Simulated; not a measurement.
**NaCl: 5 runs along one coordinate**

System: NaCl (P4/mmm, 2 atoms in the cell).
Method: DFT LDA, scalar-relativistic, plane waves, PAW, no spin polarisation.

The 5 runs differ only in the geometry, by a strain of the cell at fixed fractional positions. Against run 3, the strain is εxx = η, εyy = η and εzz = −0.7 η. The structure derives from a Materials Project entry.

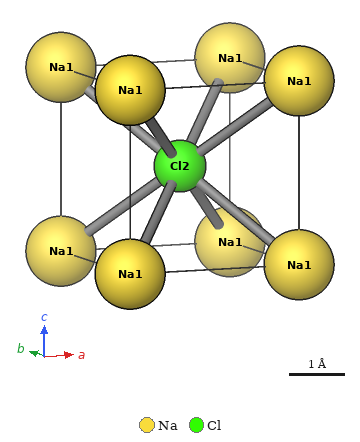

Figure 1. The structure of run 3 (ball-and-stick view of the cell of the calculation, seen slightly off an axis; atoms are numbered from 1 in the order of the input).

### Input of run 3
```yaml
crystal:
  lattice:
    - [3.3246598185, 0.0, 0.0]
    - [0.0, 3.3246598185, 0.0]
    - [0.0, 0.0, 3.3785193075]
  atoms:
    - { symbol: Na, position: [0.0, 0.0, 0.0] }
    - { symbol: Cl, position: [0.5, 0.5, 0.5] }
basis:
  ecutwfc: 340.0
kpoints:
  mp_grid: { grid: [8, 8, 8] }
hamiltonian:
  xc: lda
scf:
  occupations: { method: gaussian, width: 0.05 }
output:
  forces: true
  stress: true
  eigenvalues: true
```

Command:
```bash
dft run input.yaml --threads 1 --pin off --max-ram 2048MiB --backend cpu --events-out ev --progress --plain --runs-dir out
```

Lattice vectors (Å) and fractional positions of run 3:
```
   3.324660    0.000000    0.000000
   0.000000    3.324660    0.000000
   0.000000    0.000000    3.378519
Na  0.000000  0.000000  0.000000
Cl  0.500000  0.500000  0.500000
```

Run 4 differs from it as follows:
```diff
-    - [3.3246598185, 0.0, 0.0]
-    - [0.0, 3.3246598185, 0.0]
-    - [0.0, 0.0, 3.3785193075]
+    - [3.3877651834, 0.0, 0.0]
+    - [0.0, 3.3877651834, 0.0]
+    - [0.0, 0.0, 3.333899717]
```

### Results, with one run withheld

```tsv
run	strain parameter η (%)	free energy per atom, from the lowest run given (meV)	pressure (GPa)	gap on the mesh (eV)
1	−3.7505	34.30	3.29	3.94
2	−1.8814	11.54	1.97	4.03
3	0.0000	0.00	0.87	4.06
4	1.8972	?	?	?
5	3.8083	7.36	−0.74	3.65
```

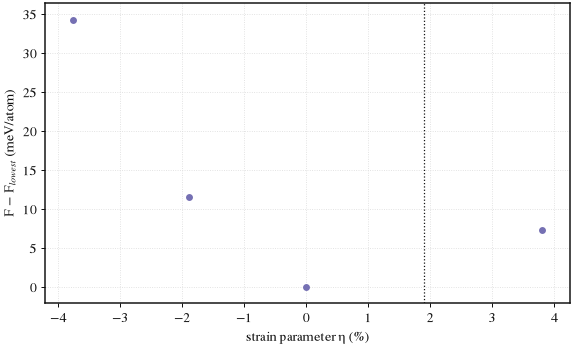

Figure 2. Free energy per atom of the runs given; the dotted line marks run 4.

What should run 4 give?

A quadratic polynomial in the coordinate, fitted to the 4 runs given, misses them by at most 0.30 meV per atom. With x = η + 0.4559, it reads F = 1.7392 − 4.9778 x + 1.4785 x² (meV per atom). At run 4 it gives −1.79 meV per atom, and the run itself gives −1.22. The fit has its minimum at η = 1.2275 %. The gap on the mesh lies between 3.65 eV (run 5) and 4.06 eV (run 3); run 4 has 3.93 eV. These are gaps of this functional on this mesh, which can miss the band edges; they aren't the measured gap.

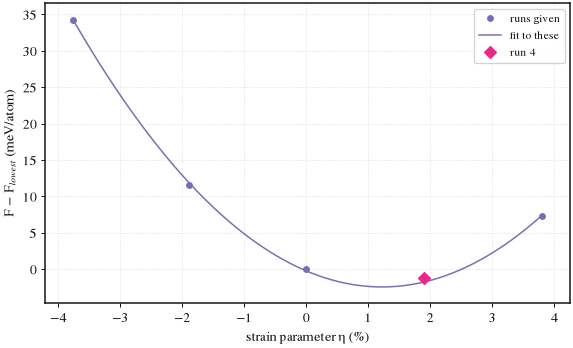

Figure 3. The fit and the withheld run.

### Output, shortened to warnings, some set-up lines, iterations and results (run 4)
```
Warning: basis.ecutwfc = 340 eV is below the records' recommended 420 eV, and the density's cutoff is lower with it unless basis.ecutrho_ratio is high enough to keep the records' density cutoff: compare with a run at a higher cutoff
Basis set: ecut = 340 eV, 515 PW (Γ)
Symmetry: 16 space group operations
k-points: 75 of 512
Initial density: superposition of atomic densities (neutral atoms: chi_scale 0, normalization atom), corrected by the library's trained network
[...]
SCF iter   1: F=—  HF=-2514.065149 eV  |F-HF|=—  |Δ(HF+E_count)|=         —  Δρ=8.11e-3  dr2=1.69e-2  ethr=1.77e-3  ⟨swp⟩=6.1  Hψ=5251  notcnv=0
SCF iter   2: F=—  HF=-2514.054977 eV  |F-HF|=—  |Δ(HF+E_count)|=   1.02e-2  Δρ=2.77e-3  dr2=2.21e-3  ethr=1.06e-4  ⟨swp⟩=2.0  Hψ=2316  notcnv=0
SCF iter   3: F=—  HF=-2514.054275 eV  |F-HF|=—  |Δ(HF+E_count)|=   7.02e-4  Δρ=8.63e-4  dr2=1.99e-4  ethr=1.38e-5  ⟨swp⟩=2.1  Hψ=1108  notcnv=0
SCF iter   4: F=—  HF=-2514.054209 eV  |F-HF|=—  |Δ(HF+E_count)|=   6.65e-5  Δρ=2.32e-4  dr2=2.79e-5  ethr=1.24e-6  ⟨swp⟩=2.0  Hψ=1200  notcnv=0
SCF iter   5: F=—  HF=-2514.054201 eV  |F-HF|=—  |Δ(HF+E_count)|=   7.31e-6  Δρ=3.09e-5  dr2=4.82e-7  ethr=1.75e-7  ⟨swp⟩=1.9  Hψ=1056  notcnv=0
SCF iter   6: F=-2514.054201 eV  HF=-2514.054201 eV  |F-HF|=6.79e-8  |Δ(HF+E_count)|=   9.37e-8  Δρ=1.21e-5  dr2=8.05e-8  ethr=6.25e-10  ⟨swp⟩=5.1  Hψ=3976  notcnv=0
SCF 1 converged in 6 iterations: F = -2514.054201 eV  dr2 = 8.05e-8
SCF converged after 6 iterations
Free energy (F): -2514.054201 eV
Harris-Foulkes:  -2514.054201 eV  (|F-HF|=6.79e-8)
Internal energy: -2514.054201 eV  (E = F + TS)
E sigma→0 (E₀):  -2514.054201 eV
Fermi energy:    5.247663 eV
--- Per-component energies (eV) ---
  E_band       = -215.972726
  E_kinetic    = 283.478141
  E_local      = -1416.045345  (includes V_loc(G=0)·N_el)
  E_nonlocal   = 146.714705
  E_hartree    = 490.471075
  E_xc         = -145.069715
  E_vxc        = -172.414745  (∫ρ·V_xc dr)
  E_paw        = -869.956462  (= ΣΔE_a)
  E_vpaw       = -38.647890  (= ΣTr[D̂ρ^β])
  E_aug_tail   = 0.000265  (compensation charges beyond the density's cutoff)
  E_ewald      = -1003.978248
  E_core_change = 0.331382  (= ΣΔE_core)
  E_smearing   = -0.000000  (= −TS)
  E_closure    = 0.000000  (closes the sum)
  Σ components = -2514.054201   (vs F -2514.054201, Δ=0.00e0)
--- Forces (eV/Å), atoms counted from 1 ---
  atom   1  Na     0.00000000     0.00000000     0.00000000
  atom   2  Cl    -0.00000000     0.00000000     0.00000000
  max |Σ_I F_I| component: 1.97e-30 eV/Å
--- Stress (GPa, compression-positive) ---
       -0.510246       0.000000       0.000000
        0.000000      -0.510246       0.000000
        0.000000       0.000000       0.948726
  P = ⅓ Tr σ = -0.0239 GPa (-0.239 kbar)
```

The program warns: the cutoff is below the recommended one.

Cost: 5 timed runs behind this (LDA single point; inputs of 2 atoms) took 1.1 to 1.2 s of wall time each (median 1.2 s), on one thread of Arm Neoverse V2. The hosts were shared, and the program was a development build.
